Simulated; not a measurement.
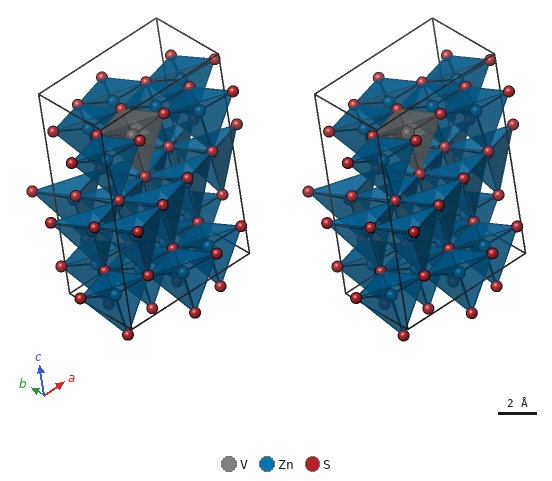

Two geometries of a defect cell of composition VZn₂₀S₂₁, drawn at one scale. One is the start of a relaxation, the other its converged end. A polyhedral model of the cell of the calculation (origin shifted), seen slightly off an axis.

All numbers below come from DFT PBE, scalar-relativistic, plane waves, PAW. Set-up: plane-wave cutoff 420 eV; k-point mesh 2 × 2 × 2; occupations gaussian; smearing width 0.01 eV; collinear spin; atoms relaxed in a fixed cell; force threshold 0.025 eV/Å; at most 45 steps.

Which one is relaxed?

Answer. The left one is the relaxed one. Case: V on a Zn site (a), charge +0, atoms relaxed at the host's cell. After 4 geometry steps the energy has fallen by 67.5 meV per cell of the calculation. The largest force component goes from 0.47 to 0.014 eV/Å. An S atom moves most: 0.17 Å along [1 1 −3]. By element the largest moves are S 0.17 Å, V 0.15 Å, Zn 0.06 Å. The cell doesn't change. Some distances before and after: S–V 2.357 → 2.390 Å, S–Zn 2.358 → 2.347 Å. Bond angles that change, for instance: V–S–Zn 109.6° → 114.5°, S–V–S 109.4° → 104.8°, S–V–S 109.6° → 113.8°. The run took 5.7 min on 4 threads of Arm Neoverse V1, on a shared host, peak memory 4.2 GiB.
